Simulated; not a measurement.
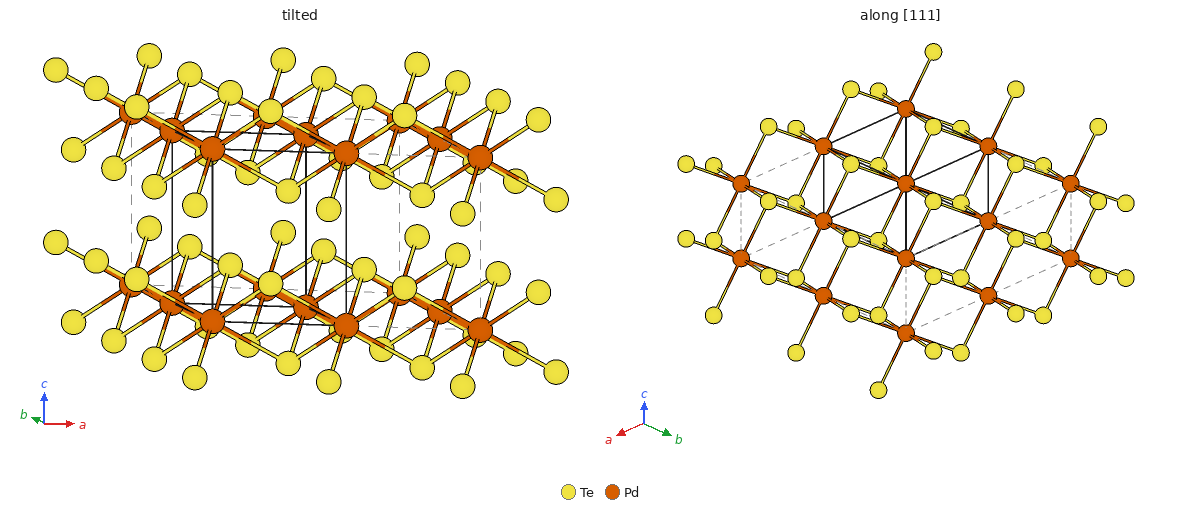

The figure gives a ball-and-stick picture of the atoms, viewed slightly off an axis and along [111]. The solid box is one conventional unit cell, and 2×2×1 cells are shown. A few atoms beyond the faces are included. Cell: a = 4.103 Å, b = 4.103 Å, c = 5.203 Å, α = 90.00°, β = 90.00°, γ = 120.00°.

- The formula is Te2Pd.
- Its lattice is primitive hexagonal, its space group P-3m1 (No. 164).
- Its structure type: cadmium iodide (CdI₂, 1T) type.
- The cell has 3 atoms, namely 2 Te, 1 Pd.
- About every Te there are three Pd in a trigonal pyramidal arrangement at about 2.7 Å. The neighbours of Pd are six Te in a distorted octahedral arrangement at about 2.7 Å.
- The contacts within bonding distance build Te2Pd layers parallel to (001).

Starting structure: a structure as deposited in the Crystallography Open Database. Earlier steps of the study, as a rule a relaxation of our own, may have changed the cell and positions, so they can lie some per cent off the listed ones. It was the input of a calculation with the program.

At this level of theory the run's own cell isn't at rest (stretched, at -6 GPa), so its distances can differ from those at equilibrium, the more so the softer the solid.

The LDA single point behind this (3 atoms in its input) took 53 s on one thread of AMD EPYC 7R43 (Zen 3), with a peak memory of 0.73 GiB. Launch command: `dft run input.yaml --threads 1 --pin off --max-ram 2560MiB --backend cpu --events-out ev --progress --plain --runs-dir out`. The host was shared, so the time is rough. The program was a development build.
